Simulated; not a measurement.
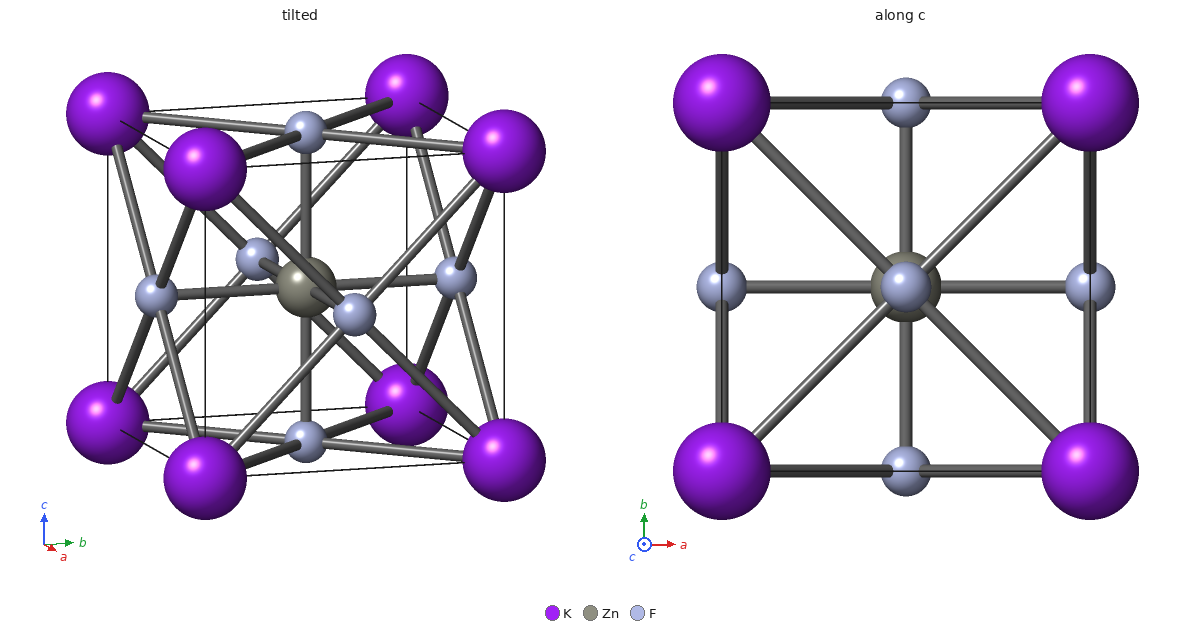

Figure: ball-and-stick view slightly off an axis and along the c axis. Thin lines show the conventional unit cell, with boundary atoms drawn in all their periodic places.

Bonding distances used: F–K up to 3.26 Å, F–Zn up to 2.30 Å (cut-off distances).

Which compound is drawn?

KZnF3. The cell holds 1 K, 1 Zn, 3 F, counting shared atoms by their share.

Which Bravais lattice does it have?

Primitive cubic.

State the space group and its number.

Pm-3m (No. 221), with K on 1a, Zn on 1b and F on 3c.

What structure family is shown?

Cubic perovskite.

Describe the bonded network.

The bonds build a three-dimensional framework.

Starting structure: a structure listed in the Materials Project. It was relaxed with DFT PBE, scalar-relativistic, plane waves, PAW under a constraint or pressure on the cell, so some stress remains.

At this level of theory the run's own cell isn't at rest (compressed, at 60 GPa), so its distances can differ from those at equilibrium, the more so the softer the solid.

Cost: the run behind this (5 atoms in its input) took 21 s (wall time) on one thread of Arm Neoverse N1, with a peak memory of 0.32 GiB. Launch command: `dft run input.yaml --threads 1 --pin off --max-ram 2560MiB --backend cpu --events-out ev --progress --plain --runs-dir out`. The host was shared with other jobs. The program was a development build.
